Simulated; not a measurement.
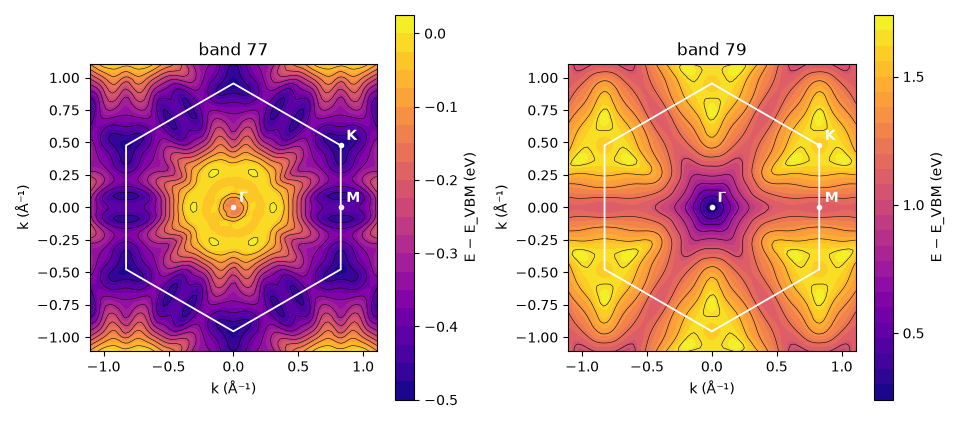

Two bands of one free-standing Bi₂Te₃ layer cut from the bulk crystal (space group of the slab cell P-3m1) over the plane of the sheet: the highest mostly filled and the lowest mostly empty one.

Computed with DFT PBE, spin-orbit coupling, plane waves, PAW; levels and slopes on a k mesh at the converged density. Non-magnetic. With an inversion centre and no moment every band is doubly degenerate; a pair is shown and named once. k mesh for the levels: 24×24×1. Cell and positions as given, without relaxation.

Q: Give both levels and their distance at the named points.

A:
| point | lower band (eV) | upper band (eV) | distance (eV) |
| --- | --- | --- | --- |
| Γ | −0.12 | 0.23 | 0.35 |
| K | −0.50 | 1.60 | 2.10 |
| M | −0.41 | 1.10 | 1.51 |

Q: Where are the band edges of the whole zone?

A: The valence band has six equivalent maxima on the Γ–M line, principal masses 0.46 and 0.80 mₑ; the conduction band has one minimum at Γ, mass 0.077 mₑ in all directions. The gap is indirect, 0.23 eV at this level of theory (semilocal functionals give gaps that are too small, and can reorder valleys that lie close). Another valley lies within 0.05 eV of an edge.

Run time: the run behind this (5 atoms in its input) took 2.7 min on 2 threads of AMD EPYC 9R45 (Zen 5), with a peak memory of 2.3 GiB. Command: `dft run input.yaml --threads 2 --pin off --max-ram 5120MiB --backend cpu --events-out ev --progress --plain --runs-dir out`. The host was shared with other jobs. The program was a development build.
